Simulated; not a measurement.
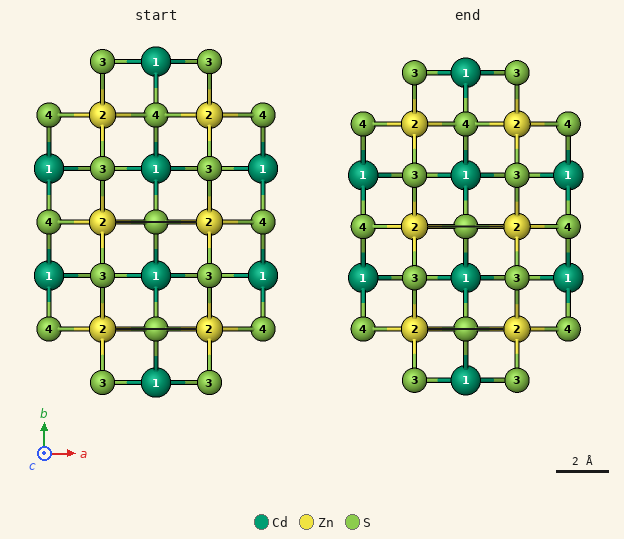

The structure of a crystal of ZnCdS$_{2}$ (a generated structure, set up in P-4m2) (coarse preliminary run) before (left) and after (right) a relaxation, at one scale.

The picture is a ball-and-stick view of the cell of the calculation, repeated 1 × 2 × 1 with one cell outlined, seen along the c axis.

Case: Hg → Zn, Se → S on all its sites, cell and atoms relaxed.

These are results of an electronic-structure code, DFT PBE, scalar-relativistic, plane waves, PAW, not measurements.

The input:
```yaml
crystal:
  lattice:
    - [4.1783006628, 0.0, 0.0]
    - [0.0, 4.1783006628, 0.0]
    - [0.0, 0.0, 5.8947706265]
  atoms:
    - { symbol: Cd, position: [0.5, 0.5, 0.5] }
    - { symbol: Zn, position: [0.0, 0.0, 0.0] }
    - { symbol: S, position: [0.0, 0.5, 0.2532245819] }
    - { symbol: S, position: [0.5, 0.0, 0.7467754181] }
basis:
  ecutwfc: 420
kpoints:
  mp_grid: { grid: [6, 6, 4] }
hamiltonian:
  xc: pbe
scf:
  occupations: { method: gaussian, width: 0.1 }
output:
  forces: true
  stress: true
  eigenvalues: true
relax:
  adjacent_minimum: "off"
  f_tol: 0.05
  max_steps: 60
  cell: { stress_tol: 0.5 }
```

Run as
```bash
dft run input.yaml --threads 1 --pin off --max-ram 2560MiB --backend cpu --events-out ev --progress --plain --runs-dir out
```

> What changed between the two?

The largest moves relative to the cell, 0.16 Å, are those of S3 and S4. S3 goes along −c. Cd and Zn stay in place. Cell: a = b 4.178 → 4.004 Å (−4.2 %), c 5.895 → 5.722 Å (−2.9 %). Volume −10.9 %. Among the contacts that change: Zn2–S3 2.568 → 2.380 Å. Bond angles that change, for instance: S3–Cd1–S3 110.3° → 103.6°, Cd1–S3–Cd1 110.3° → 103.6°, Zn2–S3–Zn2 108.9° → 114.5°. The space group stays P-4m2 (No. 115). After 3 accepted moves (4 points after the start) the energy has fallen by 98.9 meV per atom. The largest force component goes from 1.2 to 0.0016 eV/Å. Pressure: −4.47 GPa at the start and 0.02 GPa at the end. The SCF was repeated once at an unchanged geometry on a basis and grid sized afresh for the cell, which shifted the energy by 0.7 meV per atom at most. The run took 19 s on 1 thread of Intel(R) Xeon(R) 6975P-C (Granite Rapids) (shared host), peak memory 0.45 GiB.
